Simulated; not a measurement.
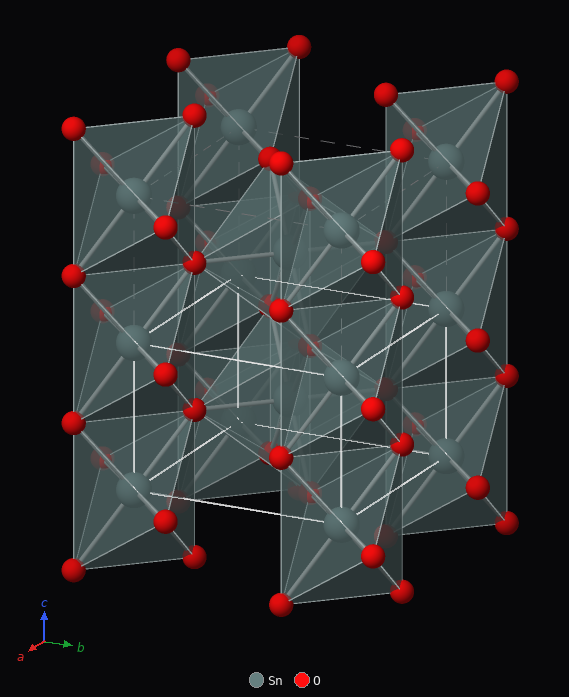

This polyhedral model is shown from a general direction. One conventional unit cell is drawn solid; the view covers 1×1×2 cells. Some neighbours outside the box are added. Cell: a = 4.827 Å, b = 4.827 Å, c = 3.238 Å, α = 90.00°, β = 90.00°, γ = 90.00°.

What is this?

This is SnO2. It takes space group P4_2/mnm (No. 136) on a primitive tetragonal lattice. Among the common structure types it is rutile. In the cell are 2 Sn, 4 O, which makes 2 formula units. The polyhedra are SnO6 octahedra; they share corners and edges. Each Sn has six O in a distorted octahedral arrangement at about 2.1 Å. Every O atom has three Sn at about 2.1 Å as neighbours. The bonds build a three-dimensional framework.

The starting point was a structure listed in the Materials Project. The final geometry of a relaxation with the program, DFT PBE, scalar-relativistic, plane waves, PAW is shown.

A run of the PBE cell relaxation behind this (6 atoms in its input) took 82 s of wall time on one thread of Arm Neoverse V2, with a peak memory of 0.44 GiB. The host was shared, and the program was a development build.
